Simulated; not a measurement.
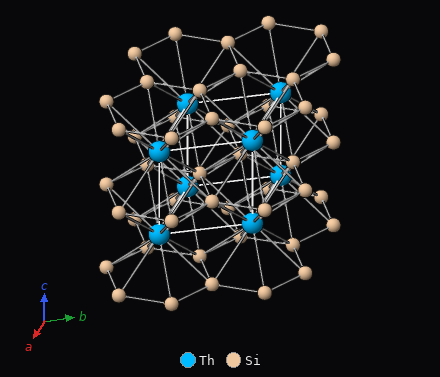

ThSi2, space group P6/mmm (No. 191), a = 4.112 Å, b = 4.112 Å, c = 4.182 Å, α = 90.00°, β = 90.00°, γ = 120.00°

```
site  Wyckoff       x       y       z
  Th       1a  0.0000  0.0000  0.0000
  Si       2d  0.3333  0.6667  0.5000
```

Origin: the geometry relaxed with DFT, r2SCAN, all-electron LAPW, scalar-relativistic.

Q: How is the cell volume shared among the sites in a plain Voronoi partition?

A:
| site | faces above 1 % of the sphere | volume (Å³) | solid angle by neighbour (%) |
| --- | --- | --- | --- |
| Th | 12 | 24.14 | Si 94 Th 6 |
| Si | 9 | 18.55 | Si 53 Th 47 |

Weighted by multiplicity the volumes add up to the cell volume, 61.2 Å³.

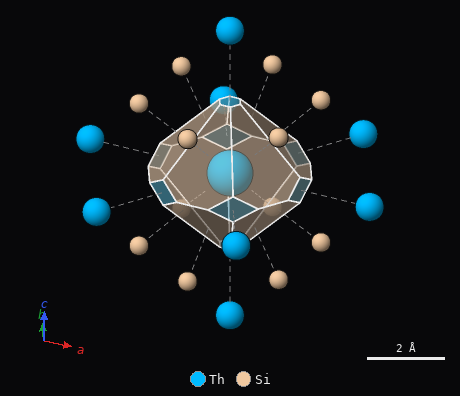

The computed Voronoi cell of Th, with the neighbours that bound it.

The run behind this (3 atoms in its input) took 87 s of wall time on one thread of Intel Xeon 6975P-C (Granite Rapids). The host was shared with other jobs. The program was a development build.
